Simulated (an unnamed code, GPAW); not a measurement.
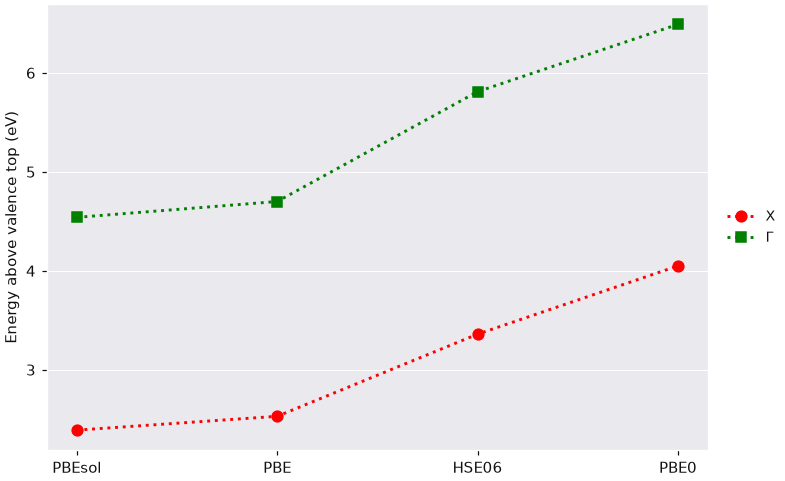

Lowest conduction level at each named k point, counted from the valence-band top at Γ, by several methods on one cell of zincblende BeSe, space group F-43m, 2 atoms in the primitive cell; cubic a = 5.070 Å. All runs are without spin-orbit coupling and carry no moments. The cell is at 5 GPa in PBE.

```
method                            program  X (eV)  Γ (eV)
PBEsol  unnamed (PAW made for the crystal)    2.39    4.54
   PBE  unnamed (PAW made for the crystal)    2.53    4.70
 HSE06  unnamed (PAW made for the crystal)    3.36    5.81
  PBE0  unnamed (PAW made for the crystal)    4.05    6.49
```

Question: What does G0W0@PBE give? It was run as: PBE, GPAW PAW data sets (gpaw-data 1.2.1), 6×6×6 k mesh, 600 eV cutoff, Fermi-Dirac smearing of 0.001 eV (GPAW 26.7.0), G0W0 with response cutoff 150 eV, frequency model plasmon pole and response bands 135, extrapolated in the response cutoff.

Answer: It starts from PBE, whose row gives 2.53 eV at X in another program. G0W0@PBE gives 3.70 eV at X and 6.20 eV at Γ, which is +1.17 eV from PBE at X.

Question: How do the methods rank at X?

Answer: From low to high: PBEsol 2.39, PBE 2.53, HSE06 3.36, G0W0@PBE 3.70, PBE0 4.05 eV.

Question: Do the methods agree on which of these conduction levels is lowest?

Answer: Yes: all put it at X.

Settings. PBEsol: PAW data sets made for the crystal, 6×6×6 k mesh, Fermi-Dirac smearing of 0.05 eV (unnamed code). PBE: PAW data sets made for the crystal, 6×6×6 k mesh, Fermi-Dirac smearing of 0.05 eV (unnamed code). HSE06: PAW data sets made for the crystal, 6×6×6 k mesh, Fermi-Dirac smearing of 0.05 eV (unnamed code). PBE0: PAW data sets made for the crystal, 6×6×6 k mesh, Fermi-Dirac smearing of 0.05 eV (unnamed code).

These are five of the 15 methods that were run on this cell. The runs come from different programs, which adds differences of its own. Spin-orbit coupling is left out, which matters for Se. LDA, GGA and most meta-GGA functionals understate gaps. HSE06 and PBE0: the k mesh is thin for exact exchange. The k mesh is coarse. G0W0@PBE: the quasiparticle gap is taken among the few k points that were corrected. G0W0@PBE: the long-wavelength limit can be off by a per cent or two.

Wall-clock times with 2 atoms in the input: PBE single point in the unnamed code, 3.1 s on one thread; PBEsol single point in the unnamed code, 4.3 s on 2 threads; HSE06 single point in the unnamed code, 70 s on one thread; PBE0 single point in the unnamed code, 97 s on one thread. They ran on various AMD EPYC and Intel Xeon processors. The hosts were shared, and the unnamed code was a development build.
